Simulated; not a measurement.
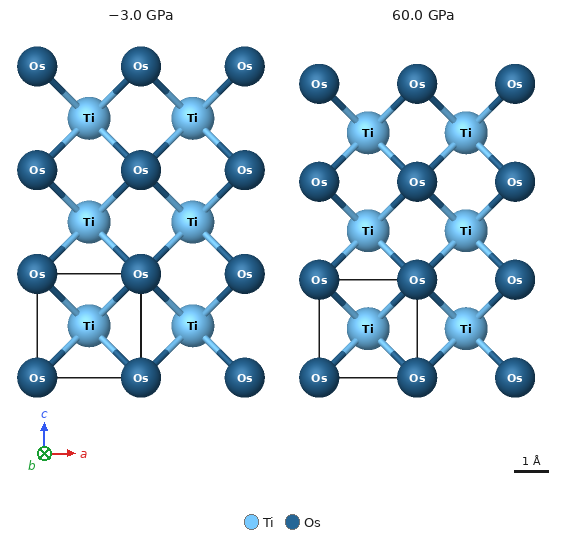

Solid TiOs (set up in Pm-3m), relaxed (cell and atoms) at several target pressures. The picture shows the first and the last member. Style: ball-and-stick. Shown: the cell of the calculation, repeated 2 × 1 × 3 with one cell outlined, along the b axis.

Computed with an electronic-structure code: DFT PBEsol, scalar-relativistic, plane waves, PAW. Settings: plane-wave cutoff 420 eV; k-point mesh 14 × 14 × 14; occupations gaussian; smearing width 0.1 eV; no spin polarisation; cell and atoms relaxed; force threshold 0.008 eV/Å.

```
pressure (GPa)  volume (Å³/atom)  a (Å)
          −3.0            14.522  3.074
           0.0            14.355  3.062
           3.0            14.198  3.051
           8.0            13.956  3.033
          15.0            13.648  3.011
          30.0                 ?      ?
          60.0            12.220  2.902
```

### Fill in the missing row.

Murnaghan's form V = V₀(1 + B′P/B₀)^(−1/B′), with V₀ = 14.355 Å³ from the row at zero pressure, fits the other rows with B₀ = 268 GPa and B′ = 3.87 (largest miss 0.003 Å³). At 30.0 GPa it gives 14.355 × (1 + 3.87 × 30.0/268)^(−1/3.87) = 13.080 Å³ per atom. The calculation gives 13.085 Å³/atom (a = 2.969 Å). The estimate is 0.005 Å³/atom too low. From the first member to the last: Ti–Ti 3.074 → 2.902 Å, Os–Ti 2.662 → 2.513 Å.

The whole series:

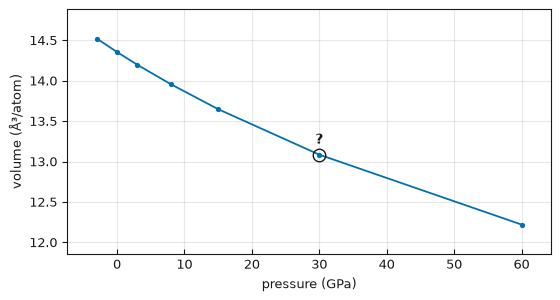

Whether another phase lies lower wasn't checked.

Timing: 7 of the runs behind this (inputs of 2 atoms) took 13 to 21 s of wall time each (median 16 s), on one thread of Arm Neoverse V1 or Intel Xeon Platinum 8259CL (Skylake/Cascade Lake). For example: PBEsol cell relaxation, 20 s. Launch command: `dft run input.yaml --threads 1 --pin off --max-ram 2560MiB --backend cpu --events-out ev --progress --plain --runs-dir out`. The hosts were shared, and the program was a development build.
